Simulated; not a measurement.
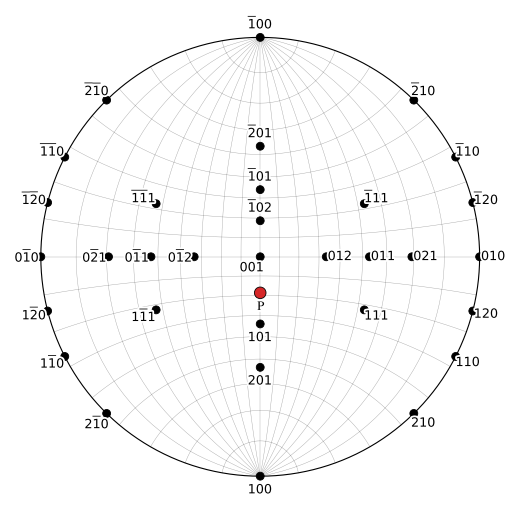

Crystal: LiBH4, the end point of a relaxation with DFT PBE, scalar-relativistic, plane waves, PAW. Stereographic projection of plane normals (upper hemisphere) centred on (0 0 1). The drawing is computed from the coordinates (standard cell, symmetry found to 0.002 Å).

a = 8.558 Å, b = 4.365 Å, c = 5.780 Å, α = 90.00°, β = 90.00°, γ = 90.00°.

Question: Index the pole marked P.

Answer: P is (1 0 2), 18.7° from the centre.

Question: What is the angle between the normals of (1 −1 0) and (0 −1 2), and what are their d_hkl = 1/|g|?

Answer: 60.5°; d = 3.888 Å and 2.410 Å.

The PBE cell relaxation behind this (24 atoms in its input) needed 92 s on one thread of Intel Xeon Platinum 8259CL (Skylake/Cascade Lake). The host was shared, and the program was a development build.
